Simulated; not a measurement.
TiO$_{2}$

Input file:

```
crystal:
  lattice:
    - [1.474097, -4.79653, 0.0]
    - [1.474097, 4.79653, 0.0]
    - [0.0, 0.0, 10.235223]
  atoms:
    - { symbol: Ti, position: [0.866913, 0.133087, 0.583142] }
    - { symbol: Ti, position: [0.133087, 0.866913, 0.416858] }
    - { symbol: Ti, position: [0.866913, 0.133087, 0.916858] }
    - { symbol: Ti, position: [0.133087, 0.866913, 0.083142] }
    - { symbol: O, position: [0.5, 0.5, 0.5] }
    - { symbol: O, position: [0.5, 0.5, 0.0] }
    - { symbol: O, position: [0.934235, 0.065765, 0.75] }
    - { symbol: O, position: [0.065765, 0.934235, 0.25] }
    - { symbol: O, position: [0.7544, 0.2456, 0.102866] }
    - { symbol: O, position: [0.2456, 0.7544, 0.897134] }
    - { symbol: O, position: [0.2456, 0.7544, 0.602866] }
    - { symbol: O, position: [0.7544, 0.2456, 0.397134] }
hamiltonian:
  xc: rpbe
  pseudopotentials: { kind: paw }
kpoints:
  mp_grid: { grid: [9, 9, 3] }
scf:
  occupations: { method: fermi_dirac, width: 0.05 }
output:
  forces: true
  stress: true
  eigenvalues: true
  write_density: true
  write_potential: true
  elf: true
  volumetric_format: npy
relax:
  f_tol: 0.01
  max_steps: 40
  cell: { stress_tol: 0.05 }
```

Run with:

```sh
dft run input.yaml --threads 4 --pin off --max-ram 11264MiB --backend cpu --events-out ev --progress --plain --runs-dir out
```

Below, planes, directions and counts refer to the conventional cell (a = 2.96 Å, b = 9.70 Å, c = 10.35 Å, α = 90.00°, β = 90.00°, γ = 90.00°).

The fields are those of the run's last geometry, not of the input's.

Space group Cmcm; a cell that goes back to a database of computed crystals (as listed there, or changed since), not necessarily the ambient phase.

The calculation used Kohn-Sham DFT of a periodic cell, RPBE, built-in PAW.

The density is the valence pseudo-density of a PAW calculation; it isn't the true density close to the nuclei.

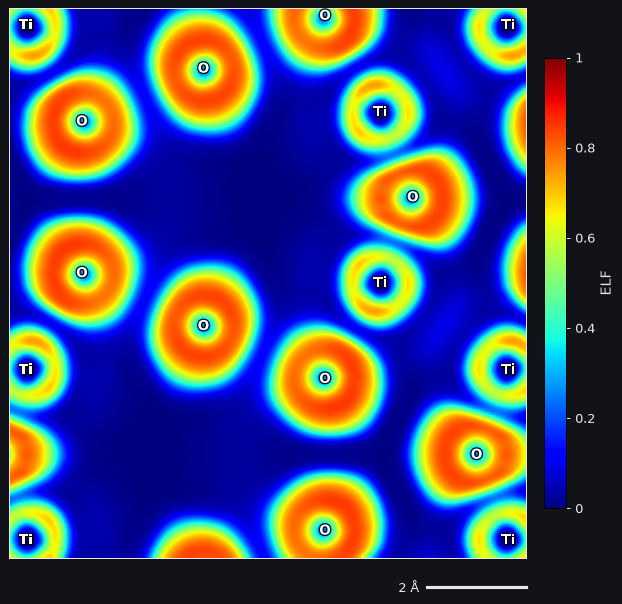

Figure 1. Electron localisation function on the (100) plane of the conventional cell.

Q: Read the bonding off the picture.

A:
- The section cuts through Ti and O sites.
- Ti–O (1.83 Å): the ELF peaks at about 0.80 in the valence shell of O, 0.5 Å from its nucleus, and is about 0.25 at the midpoint: no shared electron pair shows on this line.
- The features right at Ti lie inside the PAW spheres, where the map follows smoothed inner orbitals and isn't to be read closely.

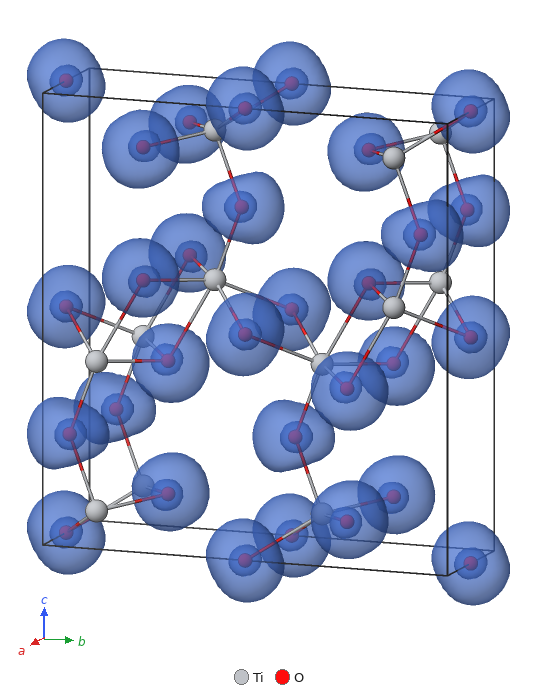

Figure 2. Isosurface of the electron localisation function at 0.7 (blue), seen slightly off an axis. Only the valence region is drawn (cores and ρ < 0.01 e/Å³ removed). Sticks mark near contacts.

Q: Where are the electrons localised?

A: At this value the surface marks out 16 regions wrapped around O (the valence shell of each), counted in one cell of 24 atoms. Regions shared between cells count once. Along the contacts the grid gives the following. Ti–O (1.89 Å): the ELF peaks at about 0.80 in the valence shell of O, 0.6 Å from its nucleus, and is about 0.25 at the midpoint: no shared electron pair shows on this line.

Q: Metal or insulator at this level of theory?

A: It is gapped, with a Kohn–Sham gap of 2.7 eV on the k-point mesh (the band edges may lie off the mesh, which would make the gap smaller).

Cost: the RPBE cell relaxation behind this (12 atoms in its input) took 1.8 min of wall time on 4 threads of Arm Neoverse V1, with a peak memory of 0.77 GiB. The host was shared with other jobs. The program was a development build.
